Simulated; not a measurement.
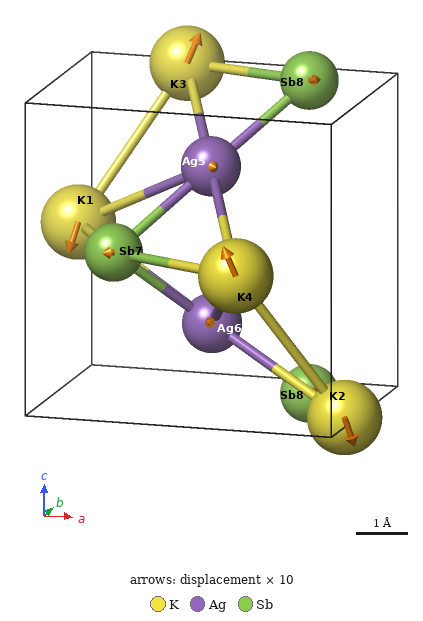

A relaxation of crystalline K2AgSb (set up in C222_1). The starting structure is drawn; orange arrows show the displacements (the part carried along by the change of the cell is left out), magnified 10 times.

Style: ball-and-stick. Shown: the cell of the calculation, slightly off an axis.

Method: DFT PBEsol, scalar-relativistic, plane waves, PAW.

Input
```yaml
crystal:
  lattice:
    - [4.145, -5.22, 0.0]
    - [4.145, 5.22, 0.0]
    - [0.0, 0.0, 6.28]
  atoms:
    - { symbol: K, position: [0.0256, 0.6822, 0.51] }
    - { symbol: K, position: [0.9744, 0.3178, 0.01] }
    - { symbol: K, position: [0.3178, 0.9744, 0.99] }
    - { symbol: K, position: [0.6822, 0.0256, 0.49] }
    - { symbol: Ag, position: [0.4977, 0.5023, 0.75] }
    - { symbol: Ag, position: [0.5023, 0.4977, 0.25] }
    - { symbol: Sb, position: [0.237, 0.237, 0.5] }
    - { symbol: Sb, position: [0.763, 0.763, 0.0] }
basis:
  ecutwfc: 420
kpoints:
  mp_grid: { grid: [4, 4, 6] }
hamiltonian:
  xc: pbesol
scf:
  occupations: { method: gaussian, width: 0.02 }
output:
  forces: true
  stress: true
  eigenvalues: true
relax:
  adjacent_minimum: "off"
  f_tol: 0.005
  max_steps: 80
  cell: { stress_tol: 0.05 }
```

Question: What happened in the run?

Answer: The largest moves relative to the cell, 0.068 Å, are those of K1, K2, K3 and K4. K4 goes roughly along [−1 −1 3]. Largest moves by element: K 0.068 Å, Sb 0.026 Å, Ag 0.024 Å. The volume changes by −2.6 %, with a = b 6.666 → 6.635 Å (−0.5 %), c 6.280 → 6.181 Å (−1.6 %), γ 103.1° → 103.5°. Among the contacts that change: K1–K3 4.066 → 3.945 Å, K1–Sb8 3.747 → 3.641 Å, K1–K3 (another image) 3.867 → 3.946 Å, K1–K2 3.937 → 3.861 Å. The space group (tolerance 0.01 Å) goes from C222_1 (No. 20) to Cmcm (No. 63). After 3 accepted moves (4 points after the start) the energy has fallen by 3.1 meV per atom. Largest force component: 0.069 eV/Å at the start, 0.0016 eV/Å at the end. The pressure goes from −0.52 to 0.00 GPa. The SCF was repeated once at an unchanged geometry on a basis and grid sized afresh for the cell, which shifted the energy by 0.1 meV per atom at most. The run took about 4 core-minutes on a shared host.
